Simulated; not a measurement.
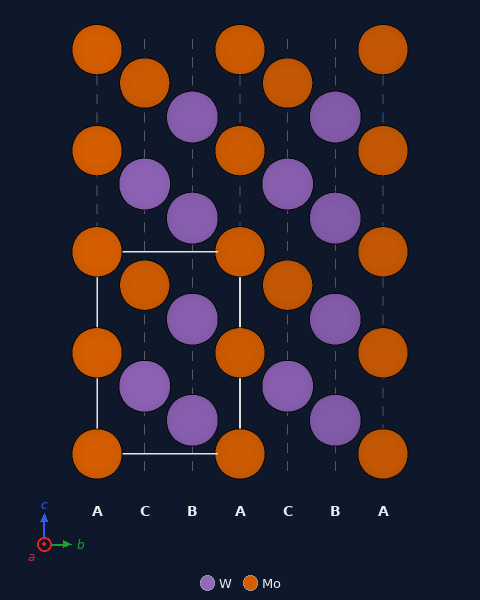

The picture looks along a close-packed row of the hexagonal mesh; c points upwards. The dashed lines mark the three columns A (0, 0), B (1/3, 2/3) and C (2/3, 1/3). The sequence starts with the first layer at or above the cell's origin.

MoW: coordinates from a relaxation with DFT PBEsol, scalar-relativistic, plane waves, PAW.

### Read off the stacking sequence over one period.

Mo(A) – W(B) – W(C) – Mo(A) – W(B) – Mo(C) (six layers in 5.44 Å).

Time and hardware: the PBEsol cell relaxation behind this took 98 s of wall time on one thread of Intel Xeon 6975P-C (Granite Rapids). Shared host; development build.
